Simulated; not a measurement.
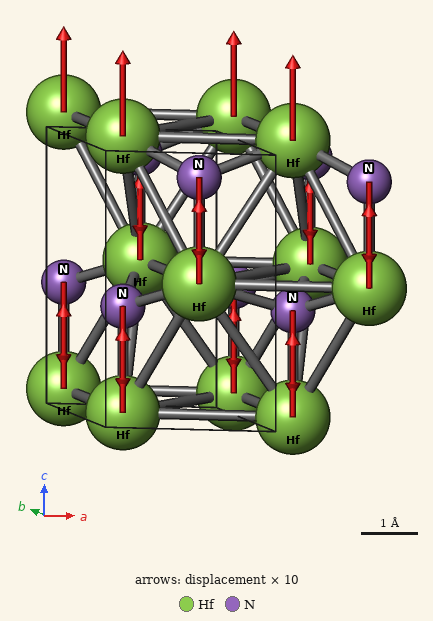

A symmetric starting cell of HfN (made from another compound by putting Hf in place of Ta). The red arrows show how the atoms are displaced (without the part that the change of the cell carries along), magnified 10 times. Besides, the cell is strained by +2.6 % along c and −3.4 % across it (volume −4.2 %). The picture is a ball-and-stick view of the cell of the calculation, repeated 2 × 2 × 1 with one cell outlined, seen slightly off an axis.

Method: DFT PBEsol, scalar-relativistic, plane waves, PAW. Set-up: plane-wave cutoff 420 eV; k-point mesh 18 × 18 × 8; occupations gaussian; smearing width 0.1 eV; no spin polarisation.

### How are the atoms displaced, and what does the calculation give?

Atoms are displaced by 0.16 Å relative to the cell. No relaxation follows. The starting cell wasn't computed here and needn't be at equilibrium, so the pressure needn't be due to the change alone. Some distances before and after: Hf–N 1.926 → 1.665 Å, Hf–Hf 3.088 → 2.984 Å, Hf–N 1.873 → 1.945 Å, Hf–Hf 3.071 → 3.091 Å. The space group stays P6_3mc (No. 186). The pressure is 160.9 GPa (not all of it need come from the change, since the unchanged cell can be under pressure at this level too). The principal stresses (compression positive) are 255.3 GPa along c and 113.6 GPa across it. The largest forces, 9.6 eV/Å, act on Hf and N. The forces point straight back along the displacements (cosine −1.00).

Timing: the PBEsol single point behind this (4 atoms in its input) needed 22 s of wall time on one thread (processor not recorded). The program was a development build.
